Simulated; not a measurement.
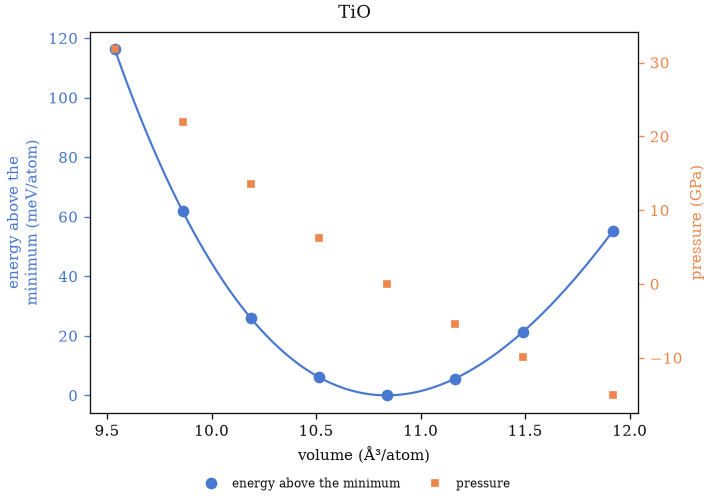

The picture above shows the energy above the minimum and pressure against volume for TiO, space group C2/m (No. 12).

The given structure:
```cif
data_structure
_symmetry_space_group_name_H-M 'P 1'
_symmetry_Int_Tables_number 1
_cell_length_a 5.1075
_cell_length_b 5.1075
_cell_length_c 5.8437
_cell_angle_alpha 105.788
_cell_angle_beta 105.788
_cell_angle_gamma 48.136
_cell_volume 108.37
loop_
_atom_site_label
_atom_site_type_symbol
_atom_site_fract_x
_atom_site_fract_y
_atom_site_fract_z
_atom_site_occupancy
Ti1 Ti 0.00000 0.00000 0.50000 1
Ti2 Ti 0.33785 0.33785 0.17331 1
Ti3 Ti 0.66215 0.66215 0.82669 1
Ti4 Ti 0.35100 0.35100 0.67479 1
Ti5 Ti 0.64900 0.64900 0.32521 1
O1 O 0.17142 0.17142 0.34415 1
O2 O 0.82858 0.82858 0.65585 1
O3 O 0.17265 0.17265 0.83149 1
O4 O 0.82735 0.82735 0.16851 1
O5 O 0.50000 0.50000 0.00000 1
```

Computed with an electronic-structure code: third-order Birch-Murnaghan fit to density functional energies at scaled volumes of the given relaxed cell, shape and atoms relaxed at each volume (as far as symmetry leaves them free); energies count from the fitted minimum; plane waves with PAW datasets, Γ-centred k mesh. Level: PBE, no spin polarisation.

```tsv
setting	value
wave cutoff	420 eV
k mesh	10×10×6
occupations	Gaussian
smearing width	0.1 eV
```

Question: How stiff is the solid, and where is its volume at rest?

Answer: A third-order Birch–Murnaghan fit gives V0 = 10.84 Å³/atom, B0 = 192 GPa and B′ = 4.1.

Question: What does the pressure do across the range?

Answer: It falls from 31.78 GPa at volume 9.537 Å³/atom to −15.08 GPa at 11.921 Å³/atom, and changes sign near 10.84 Å³/atom.

Question: Is there a gap?

Answer: No, the levels on the k mesh show a metal at every point.

Limits of the calculation: no spin polarisation, a magnetic state may lie lower.

Wall times with 10 atoms in the input, where recorded: PBE fixed-volume relaxation (7 runs), 86 s to 2 min each; PBE cell relaxation, 1.7 min. They ran on 2 threads of Intel Xeon Platinum 8488C (Sapphire Rapids). Launch command: `dft run input.yaml --threads 2 --pin off --max-ram 5120MiB --backend cpu --events-out ev --progress --plain --runs-dir out`. Each time covers all that its run computed. The hosts were shared with other jobs. The program was a development build.
